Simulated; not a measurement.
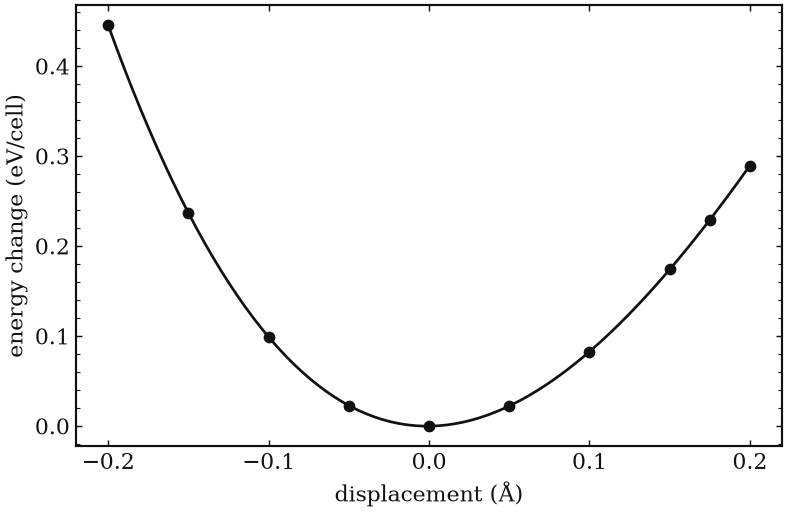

The plot gives the computed energy change against displacement for AlAs, space group P6_3mc (No. 186).

Structure:
```xyz
4
Lattice="4.0024 0.0000 0.0000 -2.0012 3.4662 0.0000 0.0000 0.0000 6.5778" Properties=species:S:1:pos:R:3 pbc="T T T"
Al    0.0000    2.3108    0.0045
Al    2.0012    1.1554    3.2934
As    0.0000    2.3108    2.4688
As    2.0012    1.1554    5.7577
```

Method: all atoms of one element of a crystal moved along a line, all else fixed, by plane-wave density functional theory with PAW datasets, free energies less that of the undisturbed cell, pressure positive in compression; scalar-relativistic. Level: PBE, no spin polarisation.

| setting | value |
| --- | --- |
| wave cutoff | 420 eV |
| k mesh | 9×9×4 |
| occupations | Gaussian |
| smearing width | 0.05 eV |
| k shift | (0, 0, 0) (mesh steps) |
| start | as given |
| moved element | As |
| direction | (0, 0, 1) (Cartesian unit vector) |

From this curve and the settings, what does the calculation give for the force along the direction (sum over moved atoms), pressure and gap on the k mesh at the same points?

The force along the direction (sum over moved atoms) falls from 4.95 eV/Å at displacement −0.200 Å to −2.51 eV/Å at 0.200 Å, and changes sign near −0.001 Å. The pressure goes from 3.300 GPa at displacement −0.200 Å to 3.010 GPa at 0.200 Å, not monotonically, with a low of 2.100 GPa at 0.000 Å. The gap on the k mesh stays open and runs from 1.406 eV at displacement −0.200 Å to 1.043 eV at 0.200 Å, with its largest value, 1.789 eV, at 0.000 Å.

```csv
displacement (Å),force along the direction (sum over moved atoms) (eV/Å),pressure (GPa),gap on the k mesh (eV)
-0.200,4.95,3.300,1.406
-0.150,3.43,2.700,1.583
-0.100,2.11,2.322,1.691
-0.050,0.96,2.132,1.759
0.000,-0.02,2.100,1.789
0.050,-0.85,2.196,1.677
0.100,-1.54,2.395,1.452
0.150,-2.09,2.674,1.240
0.175,-2.32,2.836,1.139
0.200,-2.51,3.010,1.043
```

Note: odd k mesh can miss points on the zone edge; reference crystal is not relaxed.

Time and hardware: 10 of the runs behind this (PBE single point; inputs of 4 atoms) took 4.5 to 5 s of wall time each (median 4.7 s), on one thread (processor not recorded). The program was a development build.
